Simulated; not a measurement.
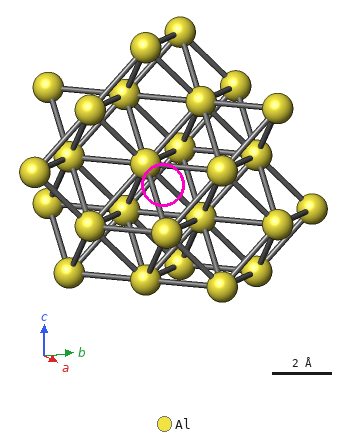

Perfect Al. The picture is a ball-and-stick view of the atoms within 5.4 Å of one point, in a slice 5.0 Å thick across the line of sight, seen slightly off an axis.

Computed with an electronic-structure code, DFT PBE, scalar-relativistic, plane waves, PAW. Settings: plane-wave cutoff 420 eV; k-point mesh 4 × 4 × 4; occupations gaussian; smearing width 0.1 eV; no spin polarisation. The cell is small and the k-mesh coarse, so the numbers are rough. The axes drawn are those of the host's conventional cell.

An extra aluminium atom is put between the host's atoms (an interstitial) at the ringed place, in charge state 0. The supercell has 27 sites, and the atoms are relaxed at the host's cell.

> Predict the relaxed surroundings of the defect.

The Al atom starts at a place that has, in the undisturbed host, about 4 Al at 1.75 Å around it and ends with 6 Al at 2.33 to 2.78 Å. Of the host's atoms, an aluminium atom moves furthest from its site, by 1.17 Å. The Al atom itself moves about 1.43 Å from where it was put, the exact value depending on how a shift of the host is counted.

The relaxed defect, seen from the same direction:

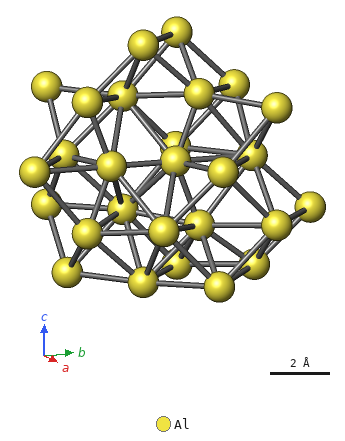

Wall time of the runs, where recorded: PBE single point (27 atoms), 4.4 s; PBE relaxation (28 atoms), 10 min. They ran on 4 threads of Arm Neoverse V1. Launch command: `dft run input.yaml --threads 4 --pin off --max-ram 10240MiB --backend cpu --events-out ev --progress --plain --runs-dir out`. This isn't a like-for-like benchmark. The machines were shared, so the times are rough. The program was a development build.
